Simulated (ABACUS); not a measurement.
# Electronic-structure run, with input and output: Pa

Pa (1 atom in the cell), computed with Kohn-Sham DFT of a periodic cell, PBE, unnamed-code NC PBE, unnamed-code NC actinides, no spin polarisation (ABACUS 3.10.1).

The structure derives from an entry of the Crystallography Open Database. It belongs to a series of runs on one base structure; here: bands on the converged density.

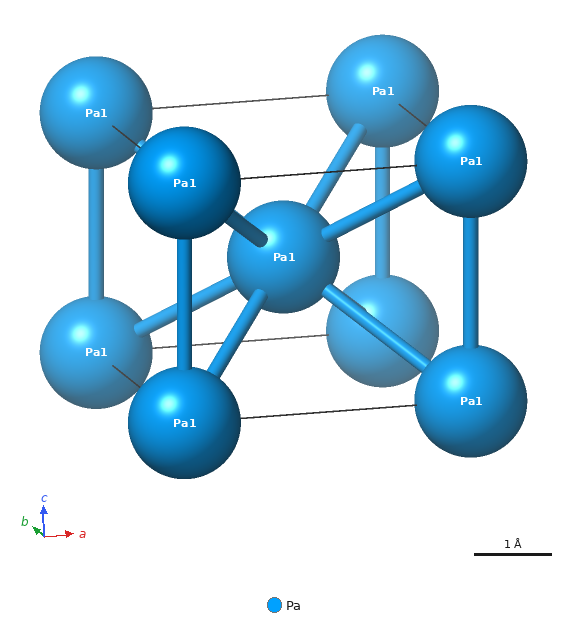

Fig. 1: The input geometry (ball-and-stick view of the cell 2 times as large as that of the calculation, set on its symmetry axes, seen slightly off an axis; atoms are numbered from 1 in the order of the input).

### Key numbers

- outcome: converged
- space group (tolerance 0.01 Å): I4/mmm (139)
- electrons treated: 23
- Fermi energy of the self-consistent step: 24.299 eV
- hardware: 4 threads of AMD EPYC (Zen 5), 16 GiB of memory available, shared host
- wall time: 0.63 s (CPU time 2.3 s)
- peak memory: 0.4 GiB

### Remarks

Settings noted for this run: bands on the converged density. The settings depart from the standard set-up of this series, which can bear on the numbers. Points of doubt noted for this run: home made orbitals. Spin–orbit coupling is left out, which matters for Pa.

### Input
```
INPUT_PARAMETERS
suffix              Pa
calculation         nscf
basis_type          lcao
pseudo_dir          ./
orbital_dir         ./
symmetry            -1
dft_functional      pbe
ecutwfc             100.0
pseudo_rcut         10
nspin               1
nbands              22
ks_solver           scalapack_gvx
smearing_method     fd
smearing_sigma      0.00367493
scf_thr             1e-07
scf_nmax            100
mixing_type         broyden
mixing_beta         0.7
init_chg            file
out_band            1
```

### File STRU
```
ATOMIC_SPECIES
Pa 231.0359 Pa.upf

NUMERICAL_ORBITAL
Pa_confined-atom_8au_2s1p2d1f.orb

LATTICE_CONSTANT
1.8897261246

LATTICE_VECTORS
3.2130940700 0.0000000000 0.0000000000
-1.5815445768 2.7969072659 0.0000000000
-0.8157747463 -1.3984536325 2.7753941168

ATOMIC_POSITIONS
Direct

Pa
0.0
1
0.0000000000 0.0000000000 0.0000000000 1 1 1
```

### File KPT
```
K_POINTS
11
Line
0.00000000 0.00000000 0.00000000 10 // G
0.00000000 0.00000000 0.50000000 10 // X
-0.50000000 0.50000000 0.50000000 10 // M
0.00000000 0.00000000 0.00000000 10 // G
0.42014311 0.42014311 -0.42014311 10 // Z
0.25000000 0.25000000 0.25000000 10 // P
0.00000000 0.50000000 0.00000000 10 // N
-0.42014311 0.57985689 0.42014311 10 // Z1
-0.50000000 0.50000000 0.50000000 1 // M
0.00000000 0.00000000 0.50000000 10 // X
0.25000000 0.25000000 0.25000000 1 // P
```

Launched with:
```bash
OMP_NUM_THREADS=1 mpirun -np 4 abacus > log
```

### Log
```
ABACUS v3.10.1

               Atomic-orbital Based Ab-initio Computation at UStc

 ------------------------------------------------------------------------------------

 READING GENERAL INFORMATION
                           global_out_dir = OUT.Pa/
                           global_in_card = INPUT
                               pseudo_dir = ./
                              orbital_dir = ./
                                    DSIZE = 4
                                    GSIZE = 1

 READING UNITCELL INFORMATION
                                    ntype = 1
                  lattice constant (Bohr) = 1.88973
              lattice constant (Angstrom) = 1

 READING ATOM TYPE 1
                               atom label = Pa
                      L=0, number of zeta = 2
                      L=1, number of zeta = 1
                      L=2, number of zeta = 2
                      L=3, number of zeta = 1
             number of atom for this type = 1

                        TOTAL ATOM NUMBER = 1
DIRECT COORDINATES
    atom                   x                   y                   z     mag                  vx                  vy                  vz
taud_Pa1            0.0000000000        0.0000000000        0.0000000000  0.0000        0.0000000000        0.0000000000        0.0000000000

                          Volume (Bohr^3) = 168.315
                             Volume (A^3) = 24.9417

 Lattice vectors: (Cartesian coordinate: in unit of a_0)
             +3.21309                  +0                  +0
             -1.58154            +2.79691                  +0
            -0.815775            -1.39845            +2.77539
 Reciprocal vectors: (Cartesian coordinate: in unit of 2 pi/a_0)
            +0.311226           +0.175987           +0.180155
                   -0           +0.357538           +0.180155
                   +0                  -0           +0.360309
 The esolver type has been set to : ksdft_lcao

                PAO radial cut off (Bohr) = 10

 Read in pseudopotential file is Pa.upf
                     pseudopotential type = NC
          exchange-correlation functional = PBE
                 nonlocal core correction = 1
                        valence electrons = 23
                                     lmax = 3
                           number of zeta = 6
                     number of projectors = 8
                           L of projector = 0
                           L of projector = 0
                           L of projector = 1
                           L of projector = 1
                           L of projector = 2
                           L of projector = 2
                           L of projector = 3
                           L of projector = 3
     initial pseudo atomic orbital number = 22

 SETUP THE ELECTRONS NUMBER
            electron number of element Pa = 23
      total electron number of element Pa = 23
            AUTOSET number of electrons:  = 23
                           occupied bands = 12
                                   NLOCAL = 22
                                   NBANDS = 22
                                   NBANDS = 22
                                   NLOCAL = 22

%%%%%%%%%%%%%%%%%%%%%%%%%%%%%%%%%%%%%%%%%%%%%%%%%%%%%%%%%%%%%%%%%%%%%%%%%%%%%%%%%%%%%%%%%%%%%%%%%%%%%%%%%%
 Warning: the number of valence electrons in pseudopotential > 5 for Pa: [Rn] 5f2 6d1 7s2
 Pseudopotentials with additional electrons can yield (more) accurate outcomes, but may be less efficient.
 If you're confident that your chosen pseudopotential is appropriate, you can safely ignore this warning.
%%%%%%%%%%%%%%%%%%%%%%%%%%%%%%%%%%%%%%%%%%%%%%%%%%%%%%%%%%%%%%%%%%%%%%%%%%%%%%%%%%%%%%%%%%%%%%%%%%%%%%%%%%

 SETUP THE PLANE WAVE BASIS
 energy cutoff for charge/potential (unit:Ry) = 400
            fft grid for charge/potential = [ 40, 40, 40 ]
                        fft grid division = [ 5, 5, 5 ]
        big fft grid for charge/potential = [ 8, 8, 8 ]
                                     nbxx = 128
                                     nrxx = 16000

 SETUP PLANE WAVES FOR CHARGE/POTENTIAL
                    number of plane waves = 22823
                         number of sticks = 1027

 PARALLEL PW FOR CHARGE/POTENTIAL
     PROC   COLUMNS(POT)             PW
        1            256           5705
        2            257           5706
        3            257           5706
        4            257           5706
 --------------- sum -------------------
        4           1027          22823
                            number of |g| = 1332
                                  max |g| = 36.1555
                                  min |g| = 0.129823

----------- Double Check Mixing Parameters Begin ------------
mixing_type: broyden
mixing_beta: 0.7
mixing_gg0: 1
mixing_gg0_min: 0.1
mixing_ndim: 8
----------- Double Check Mixing Parameters End ------------

 SETUP K-POINTS
                                    nspin = 1
                                   nkstot = 92
K-POINTS DIRECT COORDINATES
 KPOINTS    DIRECT_X    DIRECT_Y    DIRECT_Z  WEIGHT
       1  0.00000000  0.00000000  0.00000000  1.0000
       2  0.00000000  0.00000000  0.05000000  1.0000
       3  0.00000000  0.00000000  0.10000000  1.0000
       4  0.00000000  0.00000000  0.15000000  1.0000
       5  0.00000000  0.00000000  0.20000000  1.0000
       6  0.00000000  0.00000000  0.25000000  1.0000
       7  0.00000000  0.00000000  0.30000000  1.0000
       8  0.00000000  0.00000000  0.35000000  1.0000
       9  0.00000000  0.00000000  0.40000000  1.0000
      10  0.00000000  0.00000000  0.45000000  1.0000
      11  0.00000000  0.00000000  0.50000000  1.0000
      12 -0.05000000  0.05000000  0.50000000  1.0000
      13 -0.10000000  0.10000000  0.50000000  1.0000
      14 -0.15000000  0.15000000  0.50000000  1.0000
      15 -0.20000000  0.20000000  0.50000000  1.0000
      16 -0.25000000  0.25000000  0.50000000  1.0000
      17 -0.30000000  0.30000000  0.50000000  1.0000
      18 -0.35000000  0.35000000  0.50000000  1.0000
      19 -0.40000000  0.40000000  0.50000000  1.0000
      20 -0.45000000  0.45000000  0.50000000  1.0000
      21 -0.50000000  0.50000000  0.50000000  1.0000
      22 -0.45000000  0.45000000  0.45000000  1.0000
      23 -0.40000000  0.40000000  0.40000000  1.0000
      24 -0.35000000  0.35000000  0.35000000  1.0000
      25 -0.30000000  0.30000000  0.30000000  1.0000
      26 -0.25000000  0.25000000  0.25000000  1.0000
      27 -0.20000000  0.20000000  0.20000000  1.0000
      28 -0.15000000  0.15000000  0.15000000  1.0000
      29 -0.10000000  0.10000000  0.10000000  1.0000
      30 -0.05000000  0.05000000  0.05000000  1.0000
[... 62 further k points ...]

           k-point number in this process = 92
       minimum distributed K point number = 92

[... K-POINTS CARTESIAN COORDINATES: 92 rows ...]

[... K-POINTS DIRECT COORDINATES: 92 rows ...]

 SETUP PLANE WAVES FOR WAVE FUNCTIONS
     energy cutoff for wavefunc (unit:Ry) = 100
              fft grid for wave functions = [ 40, 40, 40 ]
                    number of plane waves = 3663
                         number of sticks = 301

 PARALLEL PW FOR WAVE FUNCTIONS
     PROC   COLUMNS(POT)             PW
        1             76            918
        2             75            915
        3             75            915
        4             75            915
 --------------- sum -------------------
        4            301           3663

 SET NONLOCAL PSEUDOPOTENTIAL PROJECTORS
 max number of nonlocal projetors among all species is 8

 -------------------------------------------
 NONSELF-CONSISTENT
 -------------------------------------------

 SETUP SEARCHING RADIUS FOR PROGRAM TO SEARCH ADJACENT ATOMS
                  longest orb rcut (Bohr) = 8
   longest nonlocal projector rcut (Bohr) = 2.18
                     search radius (Bohr) = 20.4
              searching radius is (Bohr)) = 20.4
         searching radius unit is (Bohr)) = 1.89
                         PeriodicBoundary = 1
                        Radius(unit:lat0) = 10.8
                                   glayer = [ 6, 6, 5 ]
                             glayer_minus = [ 5, 5, 4 ]

Find the coordinate range of the input atom(unit:lat0).
                                  min_tau = [ -27.2, -19.6, -11.1 ]
                                  max_tau = [ 27.2, 19.6, 11.1 ]
                                BoxNumber = [ 11, 11, 9 ]

 SETUP EXTENDED REAL SPACE GRID FOR GRID INTEGRATION
                          real space grid = [ 40, 40, 40 ]
                 big cell numbers in grid = [ 8, 8, 8 ]
             meshcell numbers in big cell = [ 5, 5, 5 ]
                        extended fft grid = [ 14, 14, 13 ]
                dimension of extened grid = [ 37, 37, 35 ]
                            UnitCellTotal = 125
              Atom number in sub-FFT-grid = 1
    Local orbitals number in sub-FFT-grid = 22
                                ParaV.nnr = 13673
                                 init_chg = file
 try to read charge from file
 Read in the charge density: OUT.Pa//Pa-CHARGE-DENSITY.restart

 LCAO ALGORITHM --------------- ION=   1  ELEC=   1--------------------------------
[... levels at 92 k points of this process ...]

 Density error is 0.00000000000
----------------------------------------------------------
     Energy           Rydberg                 eV
----------------------------------------------------------
 E_KohnSham     -386.7024742478      -5261.3570804678
 E_KS(sigma->0) -386.7015866850      -5261.3450045573
 E_Harris       -386.7024742478      -5261.3570804678
 E_band         -39.6556966931       -539.5434331859
 E_one_elec     -139.1363538116      -1893.0472107819
 E_Hartree      70.3857225443        957.6468844497
 E_xc           -41.6201152035       -566.2707181841
 E_Ewald        -276.3299526515      -3759.6618841304
 E_entropy(-TS) -0.0017751255        -0.0241518211
 E_descf        0.0000000000         0.0000000000
 E_exx          0.0000000000         0.0000000000
 E_Fermi        1.7981788513         24.4654784014
----------------------------------------------------------

 charge density convergence is achieved
 final etot is -5261.3570805 eV
 EFERMI = 24.465478401 eV

 STATE ENERGY(eV) AND OCCUPATIONS    NSPIN == 1
 1/92 kpoint (Cartesian) = 0.0000 0.0000 0.0000 (721 pws)
       1       -65.6280      0.0217391
       2       -65.5671      0.0217391
       3       -65.5388      0.0217391
       4       -65.5388      0.0217391
       5       -65.5217      0.0217391
       6       -17.7499      0.0217391
       7        7.76956      0.0217391
       8        7.76956      0.0217391
       9        8.22028      0.0217391
      10        20.0878      0.0217391
      11        23.9012      0.0217389
      12        23.9012      0.0217389
      13        24.2498      0.0214522
      14        24.8211    1.76875e-05
      15        26.1016    1.33569e-16
      16        26.1016    1.33569e-16
      17        27.0627    5.99512e-25
      18        27.1441    1.17863e-25
      19        27.2238    2.39107e-26
      20        27.5545    3.20835e-29
      21        27.5545    3.20834e-29
      22        32.1363    5.12111e-69

 2/92 kpoint (Cartesian) = 0.0000 0.0000 0.018015 (720 pws)
       1       -65.6280      0.0217391
       2       -65.5670      0.0217391
       3       -65.5388      0.0217391
       4       -65.5387      0.0217391
       5       -65.5217      0.0217391
       6       -17.7404      0.0217391
       7        7.64524      0.0217391
       8        7.77538      0.0217391
       9        8.19838      0.0217391
      10        20.2330      0.0217391
      11        23.7950      0.0217391
      12        23.8979      0.0217389
      13        24.3884      0.0179052
      14        24.8303    1.47186e-05
      15        26.0981    1.43418e-16
      16        26.1074    1.18996e-16
      17        26.7842    1.57518e-22
      18        27.0937    3.22891e-25
      19        27.2327    2.00173e-26
      20        27.5229    6.03613e-29
      21        28.0018    4.17549e-33
      22        32.1036    9.84853e-69

 3/92 kpoint (Cartesian) = 0.0000 0.0000 0.036031 (719 pws)
       1       -65.6281      0.0217391
       2       -65.5668      0.0217391
       3       -65.5388      0.0217391
       4       -65.5385      0.0217391
       5       -65.5217      0.0217391
       6       -17.7125      0.0217391
       7        7.30060      0.0217391
       8        7.79227      0.0217391
       9        8.13535      0.0217391
      10        20.6182      0.0217391
      11        23.6609      0.0217391
      12        23.8884      0.0217389
      13        24.6254    0.000852455
      14        24.8579    8.47560e-06
      15        26.0906    1.66417e-16
      16        26.1475    5.33421e-17
      17        26.4052    3.08273e-19
      18        27.0909    3.41259e-25
      19        27.2549    1.28431e-26
      20        27.4316    3.75138e-28
      21        28.7344    1.80951e-39
      22        32.0029    7.38234e-68

 4/92 kpoint (Cartesian) = 0.0000 0.0000 0.054046 (714 pws)
       1       -65.6281      0.0217391
       2       -65.5665      0.0217391
       3       -65.5388      0.0217391
       4       -65.5382      0.0217391
       5       -65.5217      0.0217391
       6       -17.6688      0.0217391
       7        6.80394      0.0217391
       8        7.81860      0.0217391
       9        8.03877      0.0217391
      10        21.1031      0.0217391
      11        23.6298      0.0217391
      12        23.8741      0.0217390
      13        24.8502    9.89253e-06
      14        24.9040    3.37468e-06
      15        26.0878    1.76133e-16
      16        26.1014    1.34147e-16
      17        26.2881    3.20741e-18
      18        27.0892    3.52928e-25
      19        27.2811    7.60360e-27
      20        27.2899    6.38326e-27
      21        29.6100    4.49222e-47
      22        31.8289    2.39681e-66

 5/92 kpoint (Cartesian) = 0.0000 0.0000 0.072062 (711 pws)
       1       -65.6282      0.0217391
       2       -65.5661      0.0217391
       3       -65.5388      0.0217391
       4       -65.5377      0.0217391
       5       -65.5218      0.0217391
       6       -17.6130      0.0217391
       7        6.23274      0.0217391
       8        7.85182      0.0217391
       9        7.91971      0.0217391
      10        21.4983      0.0217391
      11        23.7751      0.0217391
      12        23.8572      0.0217390
      13        24.9684    9.30916e-07
      14        25.0279    2.83409e-07
      15        25.8682    1.42346e-14
      16        26.1002    1.37389e-16
      17        26.6177    4.39522e-21
      18        27.0875    3.65457e-25
      19        27.1107    2.29553e-25
      20        27.3046    4.75640e-27
      21        30.6110    9.08244e-56
      22        31.5799    3.48622e-64

 6/92 kpoint (Cartesian) = 0.0000 0.0000 0.090077 (708 pws)
       1       -65.6283      0.0217391
       2       -65.5657      0.0217391
       3       -65.5388      0.0217391
       4       -65.5373      0.0217391
       5       -65.5218      0.0217391
       6       -17.5502      0.0217391
       7        5.65425      0.0217391
       8        7.79101      0.0217391
       9        7.88869      0.0217391
      10        21.6914      0.0217391
      11        23.8400      0.0217391
      12        24.0642      0.0217320
      13        25.0507    1.79476e-07
      14        25.1896    1.11549e-08
      15        25.6935    4.68229e-13
      16        26.1371    6.57121e-17
      17        26.9081    1.32048e-23
      18        27.0857    3.78644e-25
      19        27.1743    6.43473e-26
      20        27.3539    1.77483e-27
      21        31.2642    1.92437e-61
      22        31.7122    2.47300e-65

[... levels at 86 further k points ...]

 --------------------------------------------
 !FINAL_ETOT_IS -5261.357080467825 eV
 --------------------------------------------

 Output bands in file: OUT.Pa/BANDS_1.dat
```

### Standard output
```
ABACUS v3.10.1

               Atomic-orbital Based Ab-initio Computation at UStc

%%%%%%%%%%%%%%%%%%%%%%%%%%%%%%%%%%%%%%%%%%%%%%%%%%%%%%%%%%%%%%%%%%%%%%%%%%%%%%%%%%%%%%%%%%%%%%%%%%%%%%%%%
 Warning: the number of valence electrons in pseudopotential > 5 for Pa: [Rn] 5f2 6d1 7s2
 Pseudopotentials with additional electrons can yield (more) accurate outcomes, but may be less efficient.
 If you're confident that your chosen pseudopotential is appropriate, you can safely ignore this warning.
%%%%%%%%%%%%%%%%%%%%%%%%%%%%%%%%%%%%%%%%%%%%%%%%%%%%%%%%%%%%%%%%%%%%%%%%%%%%%%%%%%%%%%%%%%%%%%%%%%%%%%%%%

 UNIFORM GRID DIM        : 40 * 40 * 40
 UNIFORM GRID DIM(BIG)   : 8 * 8 * 8
 ---------------------------------------------------------
 ---------------------------------------------------------
 SPIN    KPOINTS         PROCESSORS  THREADS     NBASE
 1       92              4           4           22
 ---------------------------------------------------------
 Use Systematically Improvable Atomic bases
 ---------------------------------------------------------
 ELEMENT ORBITALS        NBASE       NATOM       XC
 Pa      2s1p2d1f-8au    22          1
 ---------------------------------------------------------
 Initial plane wave basis and FFT box
 ---------------------------------------------------------
 -------------------------------------------
 NONSELF-CONSISTENT :
 -------------------------------------------
 START CHARGE      : file
 ITER       ETOT/eV          EDIFF/eV         DRHO     TIME/s
 GV1     -5.26135708e+03   0.00000000e+00   0.0000e+00   0.32
```
